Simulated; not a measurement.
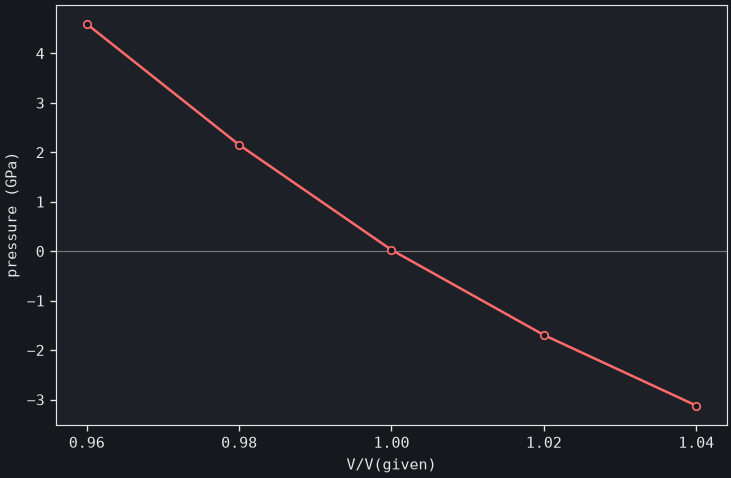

The plot gives the computed pressure against V/V(given).

Computed with an electronic-structure code: periodic Kohn-Sham DFT of a crystal at fixed atoms, scaled to the stated factor times the given cell; pressure positive in compression, energy less spherical unpolarised free atoms. Level: PBE, collinear spin. The state reached is ferromagnetic.

> For which of these solids was it computed?
A. BeCo, Pm-3m (No. 221), 8.8 Å³/atom
B. MnSi, Fm-3m (No. 225), 14.2 Å³/atom
C. MnSe, F-43m (No. 216), 24.6 Å³/atom

B, MnSi: pressure from −3.122 GPa to 4.594 GPa. The others give: BeCo, pressure from −12.5 GPa to 10.1 GPa; MnSe, pressure from 0.901 GPa to 4.761 GPa.

For BeCo, limits of the calculation: the moment on Co can depend on the start.

For MnSe, limits of the calculation: the volumes run don't bracket the minimum of the energy, so any equilibrium value is extrapolated; the moment on Mn can depend on the start.

For MnSi, limits of the calculation: the moment on Mn can depend on the start.

Run times: 15 timed runs behind this (inputs of 2 atoms) took 8.3 to 42 s of wall time each (median 13 s), on one thread (processor not recorded). The program was a development build.
